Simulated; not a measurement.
System: Hg.

```xyz
2
Lattice="3.3010 0.0000 0.0000 -1.6505 2.8588 0.0000 0.0000 0.0000 5.0320" Properties=species:S:1:pos:R:3 pbc="T T T"
Hg    1.6505    0.9529    3.7740
Hg    0.0000    1.9059    1.2580
```

Space group P6₃/mmc; a cell that goes back to a database of computed crystals (as listed there, or changed since), not necessarily the ambient phase.

These are results of DFT PBEsol, scalar-relativistic, plane waves, PAW, not measurements.

Q: Predict the valence pseudo-density and electron localisation function between the atoms.

A: Hg–Hg (3.16 Å): the density is about 0.17 e/Å³ at the midpoint; the ELF is about 0.15 at the midpoint: no shared electron pair shows on this line.

Q: Does the calculation give a band gap?

A: It is gapless in this calculation (a metal or semimetal).

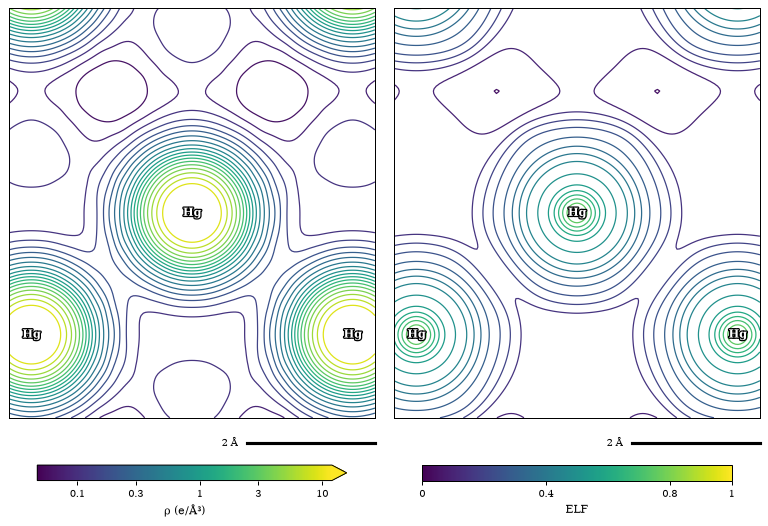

Computed valence pseudo-density and electron localisation function on the (110) plane of the conventional cell, in this order. 

In a PAW calculation such maps are meaningful between the atoms, not at the nuclei.

The PBEsol cell relaxation behind this (2 atoms in its input) took 26 s (wall time) on one thread (processor not recorded). The command was `dft run input.yaml --threads 1 --pin off --max-ram 1331MiB --backend cpu --events-out ev --progress --plain --runs-dir out`. The program was a development build.
